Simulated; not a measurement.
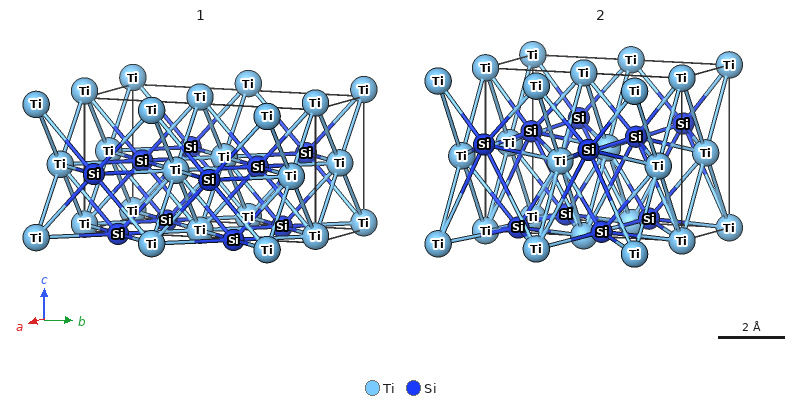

Two geometries of crystalline TiSi (set up in Pmm2) (coarse preliminary run), drawn at one scale. One is the start of a relaxation, the other its converged end. Style: ball-and-stick. Shown: the cell of the calculation, repeated 2 × 1 × 1 with one cell outlined, slightly off an axis.

Level of theory: DFT r2SCAN, scalar-relativistic, plane waves, PAW. (plane-wave cutoff 500 eV; k-point mesh 6 × 4 × 4; occupations gaussian; smearing width 0.1 eV; no spin polarisation; cell and atoms relaxed; force threshold 0.05 eV/Å; at most 80 steps)

**Which geometry has the lower energy?**

Structure 1 is the relaxed one. The largest moves relative to the cell, 0.33 Å, are those of Si atoms. Largest moves by element: Si 0.33 Å, Ti 0.21 Å. The volume changes by −1.8 %, with a 3.618 → 3.694 Å (+2.1 %), b 6.492 → 7.633 Å (+17.6 %), c 4.973 → 4.069 Å (−18.2 %). Near-neighbour distances that change, for instance: Si–Si 2.753 → 3.817 Å, Si–Si 3.038 → 3.817 Å, Si–Ti 3.556 → 2.790 Å, Si–Ti 3.460 → 2.789 Å. Among the angles between lasting bonds that change: Ti–Si–Ti 151.1° → 180.0°, Ti–Si–Ti 78.7° → 60.6°, Ti–Si–Ti 73.8° → 60.6°. The space group (tolerance 0.01 Å) goes from Pmm2 (No. 25) to Cmmm (No. 65). The energy falls by 3.525 eV per cell of the calculation in 7 accepted moves (9 points after the start). Largest force component: 3.4 eV/Å at the start, 0.0044 eV/Å at the end. The pressure goes from 16.58 to 0.00 GPa. The line search rejected the trial step at point 5 of the run, counted from 0. At 1 point the geometry stayed and the basis and grid were re-selected for the new cell (energy shift of 3.4 meV per cell of the calculation at most each time).

Cost: a run of the r2SCAN cell relaxation behind this (8 atoms in its input) took 3.3 min (wall time) on 2 threads of Arm Neoverse V2, with a peak memory of 0.63 GiB. The command was `dft run input.yaml --threads 2 --pin off --max-ram 5120MiB --backend cpu --events-out ev --progress --plain --runs-dir out`. The host was shared, so the time is rough. The program was a development build.
